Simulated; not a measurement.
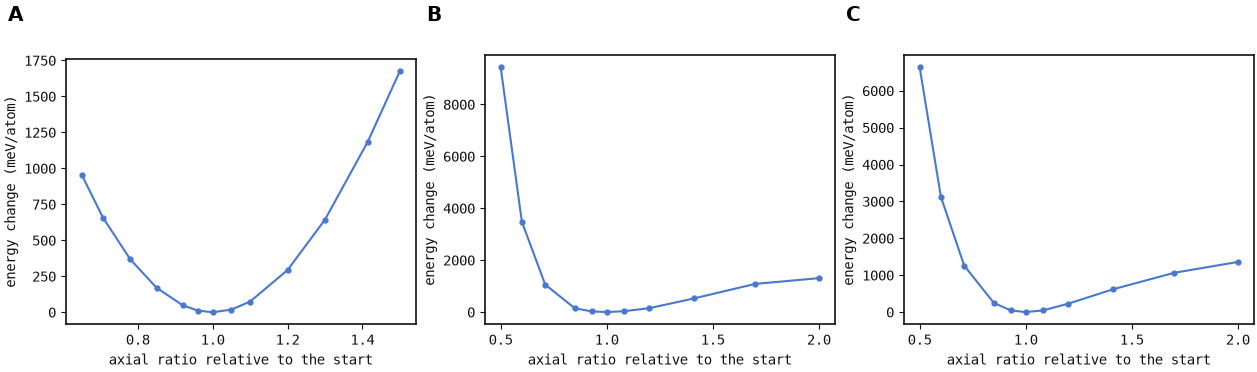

Each panel shows the energy change against relative axial ratio for one of these solids: BN, F-43m (No. 216), 6.0 Å³/atom, path tetragonal; Ge, Fd-3m (No. 227), 22.6 Å³/atom, path trigonal; Ta, Im-3m (No. 229), 18.0 Å³/atom, path trigonal.

Calculation: deformation of a crystal at fixed volume, lengths along the axis scaled against those across it, fractional coordinates fixed, by plane-wave density functional theory with PAW datasets, free energies less that of the undisturbed cell, pressure positive in compression; scalar-relativistic. Level: PBE, no spin polarisation.

Q: Which panel belongs to which solid?

A: A is BN (energy change from 0 meV/atom to 1675 meV/atom); B is Ta (energy change from 0 meV/atom to 9428 meV/atom); C is Ge (energy change from 0 meV/atom to 6633 meV/atom).

For BN, limits of the calculation: gap closes along the scan on a mesh chosen for the insulator; reference crystal is not relaxed.

For Ge, limits of the calculation: atoms far too close at some points of the scan; reference crystal is not relaxed.

For Ta, limits of the calculation: atoms far too close at some points of the scan; reference crystal is not relaxed.

Run times: 35 of the runs behind this (PBE single point) took 1.1 to 20 s of wall time each (median 7.1 s), on one thread of various AMD EPYC and Intel Xeon processors. Launch command: `dft run input.yaml --threads 1 --pin off --max-ram 2560MiB --backend cpu --events-out ev --progress --plain --runs-dir out`. The hosts were shared with other jobs. The program was a development build.
